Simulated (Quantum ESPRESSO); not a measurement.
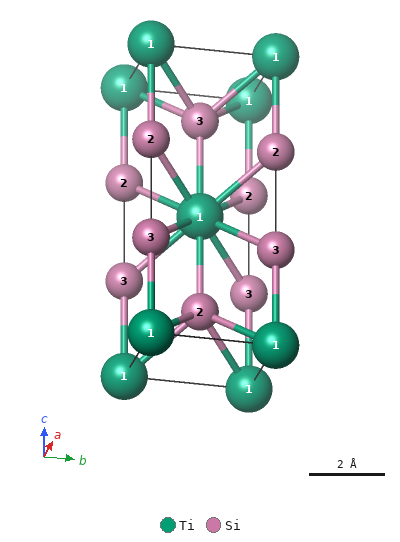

Figure 1. The structure (ball-and-stick view of the cell 2 times as large as that of the calculation, set on its symmetry axes, seen at an oblique angle; atoms are numbered from 1 in the order of the input). An atom can appear more than once, as a periodic image.

## TiSi$_{2}$: single-point calculation

System: TiSi$_{2}$ (Immm, 3 atoms in the cell).
Method: Kohn-Sham DFT of a periodic cell, PBEsol, GBRV 1.5 PBEsol, no spin polarisation (Quantum ESPRESSO 7.5).

The structure derives from a Materials Project entry. The volume is scaled by 1.04.

**Input file**
```
&CONTROL
  calculation = 'scf'
  prefix = 'pwscf'
  outdir = './tmp'
  pseudo_dir = './pseudo'
  tprnfor = .true.
  tstress = .true.
  disk_io = 'nowf'
/
&SYSTEM
  ibrav = 0
  nat = 3
  ntyp = 2
  ecutwfc = 45
  ecutrho = 360
  nbnd = 16
  occupations = 'smearing'
  smearing = 'fd'
  degauss = 0.00367493
/
&ELECTRONS
  conv_thr = 6d-10
  electron_maxstep = 120
  mixing_beta = 0.5
/
ATOMIC_SPECIES
Ti    47.8670 ti_pbesol_v1.4.uspp.F.UPF
Si    28.0850 si_pbesol_v1.uspp.F.UPF
CELL_PARAMETERS angstrom
  -1.4922541174    1.7346606101    4.2675115011
   1.4922541174   -1.7346606101    4.2675115011
   1.4922541174    1.7346606101   -4.2675115011
ATOMIC_POSITIONS crystal
Ti     0.0000000000    0.0000000000    0.0000000000
Si     0.6700780000    0.6700780000    0.0000000000
Si     0.3299220000    0.3299220000    0.0000000000
K_POINTS automatic
12 12 12 0 0 0
```

Run as:
```bash
OMP_NUM_THREADS=1 mpirun -n 2 pw.x -nk 2 -in pw.in > pw.out
```

**What the program printed**
```
This program is part of the open-source Quantum ESPRESSO suite
     for quantum simulation of materials; please cite
         "P. Giannozzi et al., J. Phys.:Condens. Matter 21 395502 (2009);
         "P. Giannozzi et al., J. Phys.:Condens. Matter 29 465901 (2017);
         "P. Giannozzi et al., J. Chem. Phys. 152 154105 (2020);
          URL
     in publications or presentations arising from this work. More details at

     Message from routine setup:
     using ibrav=0 with symmetry is DISCOURAGED, use correct ibrav instead

     K-points division:     npool     =       2
     Subspace diagonalization in iterative solution of the eigenvalue problem:
     a serial algorithm will be used

     G-vector sticks info
     --------------------
     sticks:   dense  smooth     PW     G-vecs:    dense   smooth      PW
     Sum        1999    1005    363                34355    12143    2755

     Using Slab Decomposition

     bravais-lattice index     =            0
     lattice parameter (alat)  =       9.1506  a.u.
     unit-cell volume          =     298.1869 (a.u.)^3
     number of atoms/cell      =            3
     number of atomic types    =            2
     number of electrons       =        20.00
     number of Kohn-Sham states=           16
     kinetic-energy cutoff     =      45.0000  Ry
     charge density cutoff     =     360.0000  Ry
     scf convergence threshold =      6.0E-10
     mixing beta               =       0.5000
     number of iterations used =            8  plain     mixing
     Exchange-correlation= SLA  PW   PSX  PSC
                           (   1   4  10   8   0   0   0)

     celldm(1)=   9.150553  celldm(2)=   0.000000  celldm(3)=   0.000000
     celldm(4)=   0.000000  celldm(5)=   0.000000  celldm(6)=   0.000000

     crystal axes: (cart. coord. in units of alat)
               a(1) = (  -0.308173   0.358233   0.881305 )
               a(2) = (   0.308173  -0.358233   0.881305 )
               a(3) = (   0.308173   0.358233  -0.881305 )

     reciprocal axes: (cart. coord. in units 2 pi/alat)
               b(1) = ( -0.000000  1.395738  0.567341 )
               b(2) = (  1.622466  0.000000  0.567341 )
               b(3) = (  1.622466  1.395738  0.000000 )

     PseudoPot. # 1 for Ti read from file:
     ti_pbesol_v1.4.uspp.F.UPF
     Pseudo is Ultrasoft + core correction, Zval = 12.0
     Generated by new atomic code, or converted to UPF format
     Using radial grid of  851 points,  6 beta functions with:
                l(1) =   0
                l(2) =   0
                l(3) =   1
                l(4) =   1
                l(5) =   2
                l(6) =   2
     Q(r) pseudized with  6 coefficients,  rinner =    1.000   1.000   1.000
                                                       1.000   1.000

     PseudoPot. # 2 for Si read from file:
     si_pbesol_v1.uspp.F.UPF
     Pseudo is Ultrasoft + core correction, Zval =  4.0
     Generated by new atomic code, or converted to UPF format
     Using radial grid of  899 points,  6 beta functions with:
                l(1) =   0
                l(2) =   0
                l(3) =   1
                l(4) =   1
                l(5) =   2
                l(6) =   2
     Q(r) pseudized with  8 coefficients,  rinner =    0.900   0.900   0.900
                                                       0.900   0.900

     atomic species   valence    mass     pseudopotential
     Ti               12.00    47.86700     Ti( 1.00)
     Si                4.00    28.08500     Si( 1.00)

      8 Sym. Ops., with inversion, found

   Cartesian axes

     site n.     atom                  positions (alat units)
         1        Ti     tau(   1) = (   0.0000000   0.0000000   0.0000000  )
         2        Si     tau(   2) = (  -0.0000000   0.0000000   1.1810861  )
         3        Si     tau(   3) = (   0.0000000   0.0000000   0.5815238  )

     number of k points=   280  Fermi-Dirac smearing, width (Ry)=  0.0037

     Number of k-points >= 100: set verbosity='high' to print them.

     Dense  grid:    34355 G-vectors     FFT dimensions: (  60,  60,  60)

     Smooth grid:    12143 G-vectors     FFT dimensions: (  40,  40,  40)

     Check: negative core charge=   -0.000006

     Initial potential from superposition of free atoms

     starting charge      18.9987, renormalised to      20.0000

     negative rho (up, down):  9.836E-04 0.000E+00
     Starting wfcs are   18 randomized atomic wfcs

     Self-consistent Calculation

     iteration #  1     ecut=    45.00 Ry     beta= 0.50
     Davidson diagonalization with overlap
     ethr =  1.00E-02,  avg # of iterations =  3.5

     Threshold (ethr) on eigenvalues was too large:
     Diagonalizing with lowered threshold

     Davidson diagonalization with overlap
     ethr =  6.98E-04,  avg # of iterations =  1.9

     negative rho (up, down):  9.287E-04 0.000E+00

     total energy              =    -138.33856274 Ry
     estimated scf accuracy    <       0.15379685 Ry

     iteration #  2     ecut=    45.00 Ry     beta= 0.50
     Davidson diagonalization with overlap
     ethr =  7.69E-04,  avg # of iterations =  2.5

     negative rho (up, down):  7.130E-04 0.000E+00

     total energy              =    -138.34910002 Ry
     estimated scf accuracy    <       0.07362323 Ry

     iteration #  3     ecut=    45.00 Ry     beta= 0.50
     Davidson diagonalization with overlap
     ethr =  3.68E-04,  avg # of iterations =  2.5

     negative rho (up, down):  6.747E-04 0.000E+00

     total energy              =    -138.36518287 Ry
     estimated scf accuracy    <       0.04022162 Ry

     iteration #  4     ecut=    45.00 Ry     beta= 0.50
     Davidson diagonalization with overlap
     ethr =  2.01E-04,  avg # of iterations =  1.4

     negative rho (up, down):  6.155E-04 0.000E+00

     total energy              =    -138.37075739 Ry
     estimated scf accuracy    <       0.00028933 Ry

     iteration #  5     ecut=    45.00 Ry     beta= 0.50
     Davidson diagonalization with overlap
     ethr =  1.45E-06,  avg # of iterations =  6.9

     negative rho (up, down):  5.856E-04 0.000E+00

     total energy              =    -138.37092964 Ry
     estimated scf accuracy    <       0.00012711 Ry

     iteration #  6     ecut=    45.00 Ry     beta= 0.50
     Davidson diagonalization with overlap
     ethr =  6.36E-07,  avg # of iterations =  2.4

     negative rho (up, down):  5.794E-04 0.000E+00

     total energy              =    -138.37095736 Ry
     estimated scf accuracy    <       0.00003043 Ry

     iteration #  7     ecut=    45.00 Ry     beta= 0.50
     Davidson diagonalization with overlap
     ethr =  1.52E-07,  avg # of iterations =  1.6

     negative rho (up, down):  5.778E-04 0.000E+00

     total energy              =    -138.37096273 Ry
     estimated scf accuracy    <       0.00000020 Ry

     iteration #  8     ecut=    45.00 Ry     beta= 0.50
     Davidson diagonalization with overlap
     ethr =  9.88E-10,  avg # of iterations =  5.1

     negative rho (up, down):  5.778E-04 0.000E+00

     total energy              =    -138.37096315 Ry
     estimated scf accuracy    <          3.8E-09 Ry

     iteration #  9     ecut=    45.00 Ry     beta= 0.50
     Davidson diagonalization with overlap
     ethr =  1.92E-11,  avg # of iterations =  3.2

     negative rho (up, down):  5.777E-04 0.000E+00

     total energy              =    -138.37096315 Ry
     estimated scf accuracy    <          3.0E-09 Ry

     iteration # 10     ecut=    45.00 Ry     beta= 0.50
     Davidson diagonalization with overlap
     ethr =  1.50E-11,  avg # of iterations =  1.8

     negative rho (up, down):  5.777E-04 0.000E+00

     End of self-consistent calculation

     Number of k-points >= 100: set verbosity='high' to print the bands.

     the Fermi energy is    11.7508 ev

!    total energy              =    -138.37096315 Ry
     estimated scf accuracy    <          7.1E-12 Ry
     smearing contrib. (-TS)   =      -0.00086560 Ry
     internal energy E=F+TS    =    -138.37009755 Ry

     The total energy is F=E-TS. E is the sum of the following terms:
     one-electron contribution =     -48.47518802 Ry
     hartree contribution      =      32.95742877 Ry
     xc contribution           =     -26.56876219 Ry
     ewald contribution        =     -96.28357612 Ry

     convergence has been achieved in  10 iterations

     negative rho (up, down):  5.777E-04 0.000E+00

     Forces acting on atoms (cartesian axes, Ry/au):

     atom    1 type  1   force =     0.00000000    0.00000000    0.00000000
     atom    2 type  2   force =    -0.00000000   -0.00000000   -0.00358484
     atom    3 type  2   force =     0.00000000    0.00000000    0.00358484

     Total force =     0.005070     Total SCF correction =     0.000001

     Computing stress (Cartesian axis) and pressure

     negative rho (up, down):  5.777E-04 0.000E+00
          total   stress  (Ry/bohr**3)                   (kbar)     P=      -84.60
  -0.00050966  -0.00000000  -0.00000000          -74.97       -0.00       -0.00
  -0.00000000  -0.00059184  -0.00000000           -0.00      -87.06       -0.00
  -0.00000000  -0.00000000  -0.00062378           -0.00       -0.00      -91.76

=------------------------------------------------------------------------------=
   JOB DONE.
=------------------------------------------------------------------------------=
```

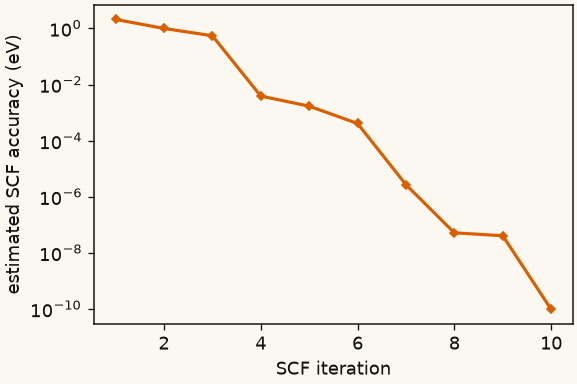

Figure 2. Convergence of the self-consistent field: estimated SCF accuracy against the iteration. The field takes 10 iterations in all.

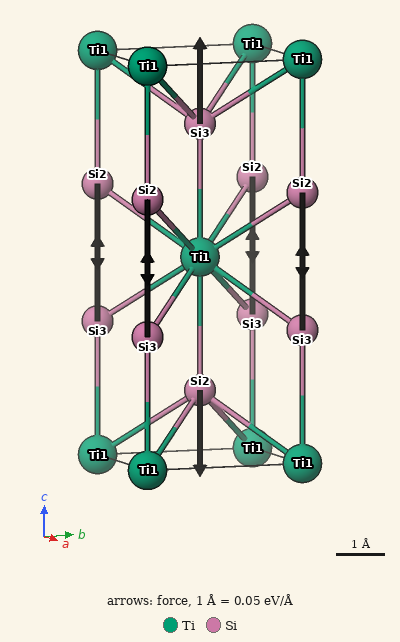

Figure 3. Forces on the atoms as black arrows (ball-and-stick view of the cell 2 times as large as that of the calculation, set on its symmetry axes, seen slightly off an axis; atoms are numbered from 1 in the order of the input). The largest act on Si2, Si3 (0.09 eV/Å). The geometry is not a stationary point of this energy.

**Summary**

- outcome: converged
- space group (tolerance 0.01 Å): Immm (71)
- electrons treated: 20
- free energy: −1882.6329 eV
- Fermi energy: 11.751 eV
- gap on the k-point mesh: none (metallic)
- pressure: −8.46 GPa
- largest force (length of the vector): 0.092 eV/Å
- hardware: 2 threads of Arm Neoverse V2, 24 GiB of memory available, shared host
- wall time: 94 s (CPU time 3.1 min)
- peak memory: 0.34 GiB

**Remarks**

Notes on the run: negative rho. The cell is under a tension of 8.5 GPa at this level, so it is not at its volume of zero pressure.
